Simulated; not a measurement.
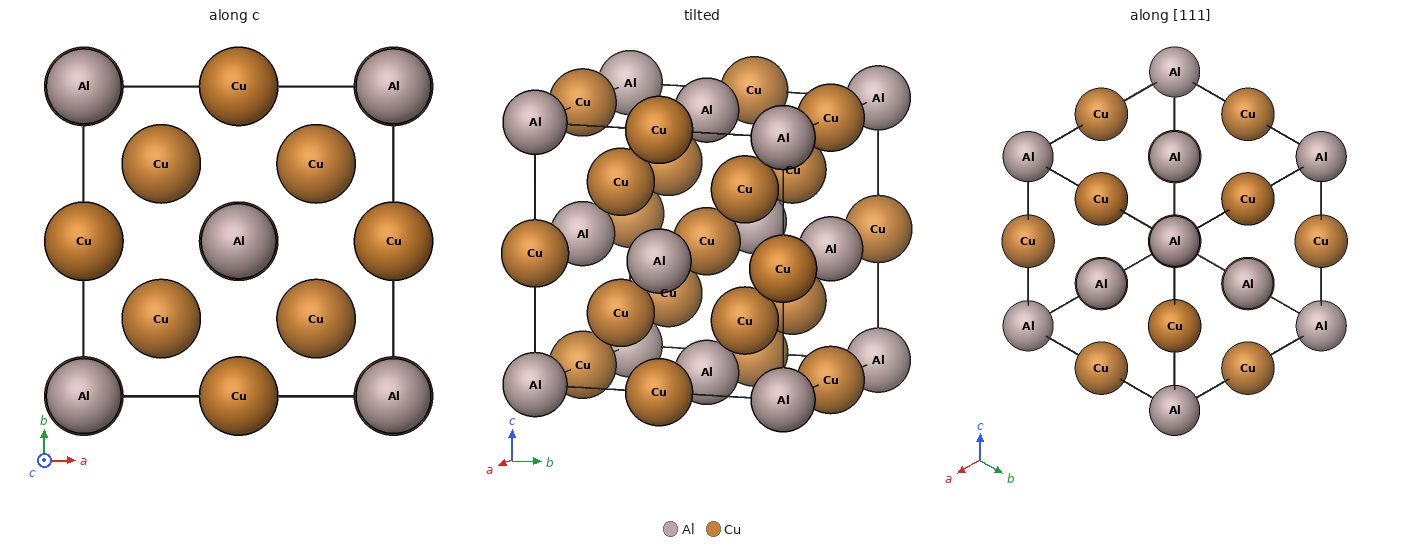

The crystal in a spheres-only representation, seen along the c axis, slightly off an axis and along [111]. The conventional unit cell is outlined; an atom on or near a face, edge or corner is repeated at each equivalent position.

The box has a = 5.78 Å, b = 5.78 Å, c = 5.78 Å, α = 90.00°, β = 90.00°, γ = 90.00°.

Determine the stoichiometry.

AlCu₃. The cell holds 4 Al, 12 Cu, counting shared atoms by their share.

Which of the Bravais lattices applies?

Face-centred cubic.

Determine the space group.

Fm-3m (No. 225), with Al on 4a, Cu on 4b and Cu on 8c.

Structure type?

D0₃ (BiF₃ or Fe₃Al type).

Origin of the cell: a structure listed in the Materials Project. The picture shows the end point of a geometry optimisation with DFT r2SCAN, scalar-relativistic, plane waves, PAW.

A run of the r2SCAN cell relaxation behind this (4 atoms in its input) needed 53 s on one thread of Intel Xeon 6975P-C (Granite Rapids), with a peak memory of 0.64 GiB. The host was shared, and the program was a development build.
